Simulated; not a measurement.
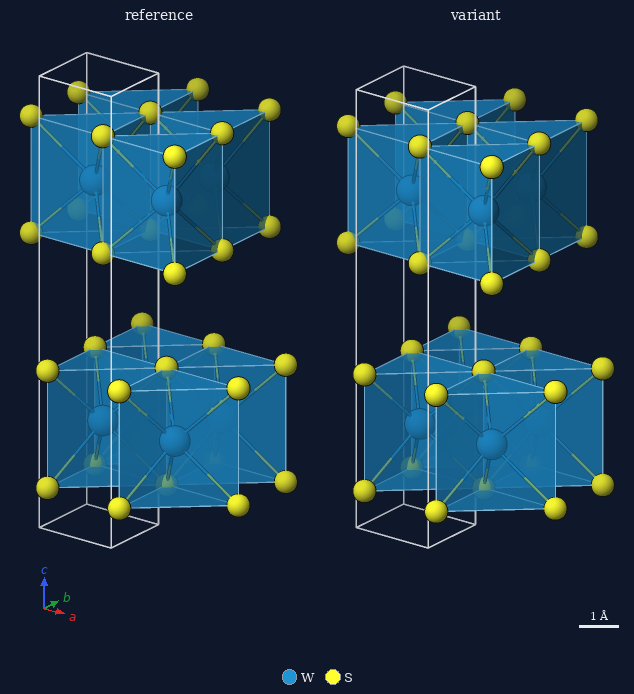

Left: crystalline WS2 (set up in P6_3/mmc). Right: the same structure after one change, at the same scale. The picture is a polyhedral view of the cell of the calculation, repeated 2 × 2 × 1 with one cell outlined, seen slightly off an axis.

Theory: DFT PBE+D3(BJ), scalar-relativistic, plane waves, PAW. Settings: plane-wave cutoff 420 eV; k-point mesh 12 × 12 × 4; occupations gaussian; smearing width 0.02 eV; no spin polarisation.

Q: What was changed?

A: Strain along c alone, −3.0 %, is applied. The other axes are held and the atoms relaxed.

Q: How do the computed properties respond?

A: It costs 3.7 meV per atom. Pressure: 0.0 GPa before, 1.1 GPa after. The principal stresses (compression positive) are 2.6 GPa along c and 0.4 GPa across it. Cell: a = b unchanged at 3.154 Å, c 12.146 → 11.782 Å (−3.0 %). Volume −3.0 %. The largest moves relative to the cell, 0.042 Å, are those of S atoms. W stays in place. The space group stays P6_3/mmc (No. 194).

Run times: of two of the runs behind this (inputs of 6 atoms), the shorter took 5.8 s of wall time and the longer 57 s, on one thread of Intel Xeon 6975P-C (Granite Rapids) or Intel Xeon Platinum 8259CL (Skylake/Cascade Lake). The hosts were shared, so the times are rough. The program was a development build.
